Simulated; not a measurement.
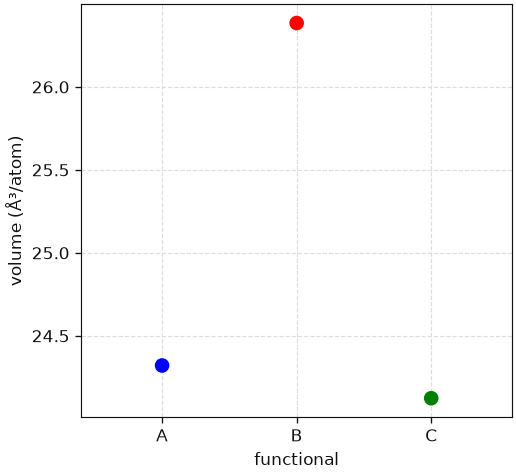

The plot gives the computed volume by functional for Te₄Mo₃, space group R-3 (No. 148). The labels are replaced by letters. In alphabetical order the cases are: LDA; PBE; PBE+D3(BJ).

The cell holds 14 atoms.

How it was computed, with an electronic-structure code: volume and cell lengths of one structure relaxed by several density functionals; plane waves with PAW datasets, Γ-centred k mesh. All runs: no spin polarisation.

| setting | value |
| --- | --- |
| occupations | Gaussian |
| smearing width | 0.1 eV |

The space group named is that of the starting cell.

Which letter stands for which functional?

Answer. A: PBE+D3(BJ) (24.3 Å³/atom); B: PBE (26.4 Å³/atom); C: LDA (24.1 Å³/atom).

Time and hardware: 3 of the runs behind this (inputs of 14 atoms) took 4.1 to 8.7 min of wall time each, on 4 threads of Arm Neoverse N1. The hosts were shared, and the program was a development build.
